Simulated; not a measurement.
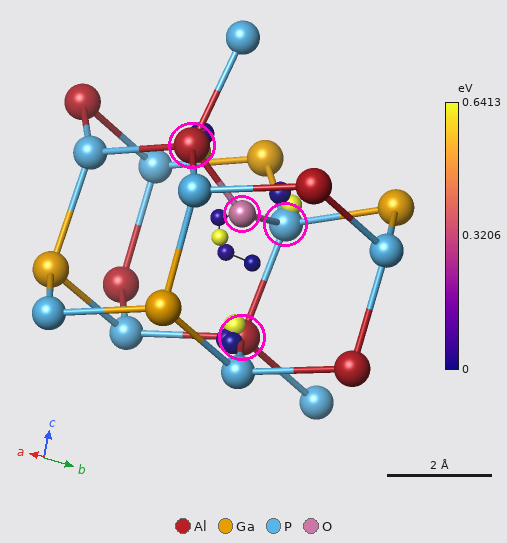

A nudged-elastic-band calculation for a defect cell of composition Al₄Ga₄P₈O (17 atoms in the cell). Images are numbered from 0 (start) to 4 (end). The start is drawn whole; smaller spheres mark the moving atoms (Al, P, O) in the later images, joined by lines and coloured by the energy of the image relative to the start. Style: ball-and-stick. Shown: the atoms within 4.7 Å of the middle of the path, from a free direction. The atoms that move most are ringed. Bonds to atoms that aren't drawn are left out.

Method: DFT PBE, scalar-relativistic, plane waves, PAW. Run with plane-wave cutoff 420 eV; k-point mesh 3 × 3 × 3; Gaussian smearing 0.02 eV; 3 movable images; climbing image.

**What moves, how far, and at what cost in energy?**

The O atom travels furthest, 1.05 Å from end to end, along [−1 0 −1], on a path that bends up to 0.63 Å away from the straight line. It doesn't move alone: P (0.65 Å) moves with it. The barrier is about 0.64 eV in both directions, with image 2 at the top; the ends have the same energy. The band converged in 9 iterations. The largest component of the band force went from 15 to 0.038 eV/Å. The climbing image converged on the top of the path. Its curvatures weren't checked.

Limits of the set-up: the periodic images lie only 7.8 Å apart, so the values are limited by the cell's size.

Cost: 7.3 min on 4 threads of AMD EPYC 7R43 64-Core Processor (Zen 3) (shared host), peak memory 2 GiB.
